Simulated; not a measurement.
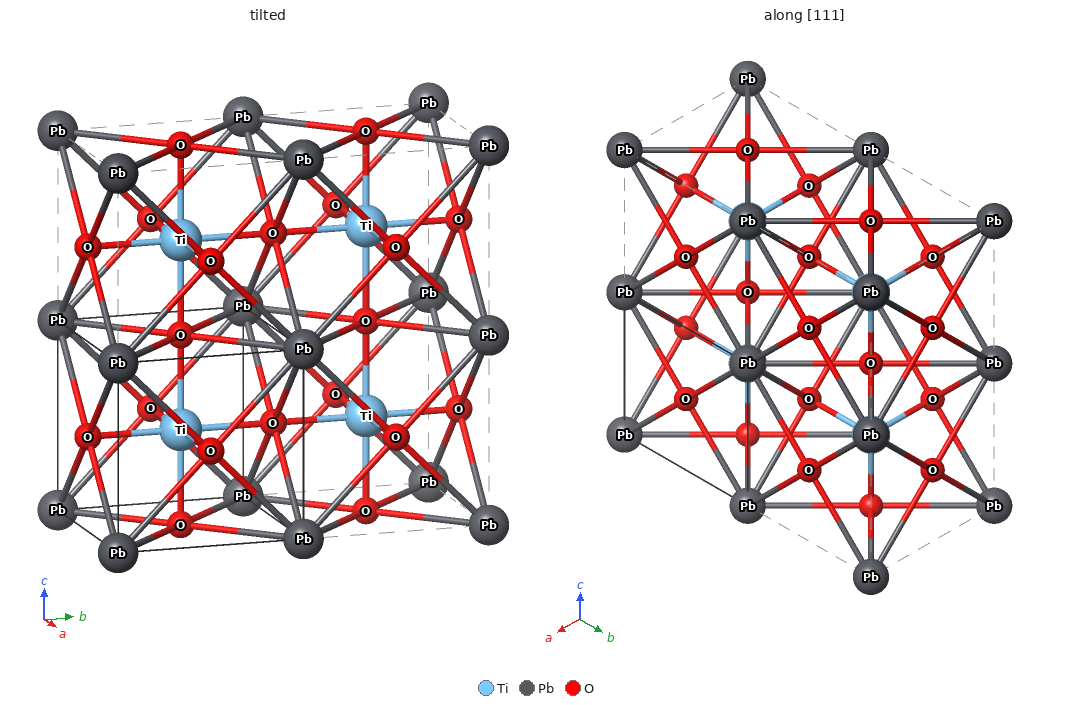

Ball-and-stick model, viewed slightly off an axis and along [111]. A block of 1×2×2 cells is shown, with one conventional unit cell in solid outline. Cell: a = 3.785 Å, b = 3.785 Å, c = 3.785 Å, α = 90.00°, β = 90.00°, γ = 90.00°.

What structure is drawn here?

The structure is one of TiPbO3. The symmetry is that of Pm-3m (No. 221), on a primitive cubic lattice. This arrangement goes by the name cubic perovskite. Atoms per cell: 5 (1 Ti, 1 Pb, 3 O). About every Ti there are six O in an octahedral arrangement at about 1.9 Å. Each Pb atom is coordinated by twelve O in a cuboctahedral arrangement at about 2.7 Å. The coordination shell of O holds four Pb and two Ti in a distorted octahedral arrangement (about 2.7 Å to Pb, 1.9 Å to Ti). Some metal-metal contacts may not be counted. The bonds build a three-dimensional framework.

The structure comes from a structure listed in the Materials Project. Earlier steps of the study may have refined or changed the cell and positions. A calculation with the program used it as input.

At this level of theory the cell isn't at rest (compressed, at 25 GPa), so its distances can differ from those at equilibrium, the more so the softer the solid.

Cost: the run behind this (5 atoms in its input) took 5.3 s of wall time on one thread of Arm Neoverse V2, with a peak memory of 0.35 GiB. Launch command: `dft run input.yaml --threads 1 --pin off --max-ram 2560MiB --backend cpu --events-out ev --progress --plain --runs-dir out`. The host was shared, and the program was a development build.
